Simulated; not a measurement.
System: ScAl, space group Pm-3m (No. 221).

Structure:
```yaml
crystal:
  lattice:
    - [3.37035, 0.00000, 0.00000]
    - [0.00000, 3.37035, 0.00000]
    - [0.00000, 0.00000, 3.37035]
  atoms:
    - { symbol: Sc, position: [0.50000, 0.50000, 0.50000] }
    - { symbol: Al, position: [0.00000, 0.00000, 0.00000] }
```

How it was computed, with an electronic-structure code: all atoms of one element of a crystal moved along a line, all else fixed, by plane-wave density functional theory with PAW datasets, free energies less that of the undisturbed cell, pressure positive in compression; scalar-relativistic. Level: LDA, no spin polarisation.

wave cutoff 420 eV; k mesh 14×14×14; occupations Fermi–Dirac; smearing width 0.02 eV; k shift (0, 0, 0) (mesh steps); start as given; moved element Sc; direction (0, 0, 1) (Cartesian unit vector).

The points at displacement −0.375, −0.125, 0.25 and 0.5 follow from computed ones by symmetry.

Describe the result: the energy change, force along the direction (sum over moved atoms) and pressure against displacement. The displacement takes the values −0.5000, −0.3750, −0.2500, −0.1250, 0.0000, 0.0625, 0.1250, 0.1875, 0.2500, 0.3125, 0.3750, 0.4375, 0.5000 Å.

The energy rises on both sides of the starting structure, which is therefore the lowest of these points. The energy change is 0.5563 eV/cell at displacement −0.5000 Å and 0.5563 eV/cell at 0.5000 Å; the lowest computed point is at displacement 0.0000 Å (0.0000 eV/cell), in a single well. The force along the direction (sum over moved atoms) falls from 2.19 eV/Å at displacement −0.5000 Å to −2.19 eV/Å at 0.5000 Å, and changes sign near 0.00 Å. The pressure goes from 1.768 GPa at displacement −0.5000 Å to 1.768 GPa at 0.5000 Å, not monotonically, with a low of −4.417 GPa at 0.0000 Å, and changes sign near −0.41 Å and 0.42 Å. The harmonic force constant k (E = k x²/2 near the start) is 4.49 eV/Å².

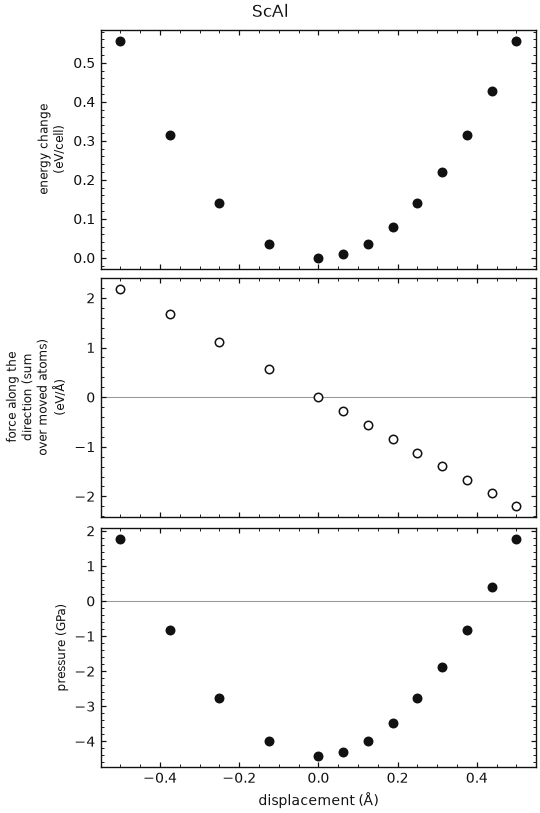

Caveats: narrow smearing for a metal; reference crystal is not relaxed.

Timing: 9 of the runs behind this (LDA single point; inputs of 2 atoms) took 12 to 35 s of wall time each (median 25 s), on one thread of Intel Xeon at 2.5 GHz (Skylake/Cascade Lake). Launch command: `dft run input.yaml --threads 1 --pin off --max-ram 2560MiB --backend cpu --events-out ev --progress --plain --runs-dir out`. The hosts were shared, so the times are rough. The program was a development build.
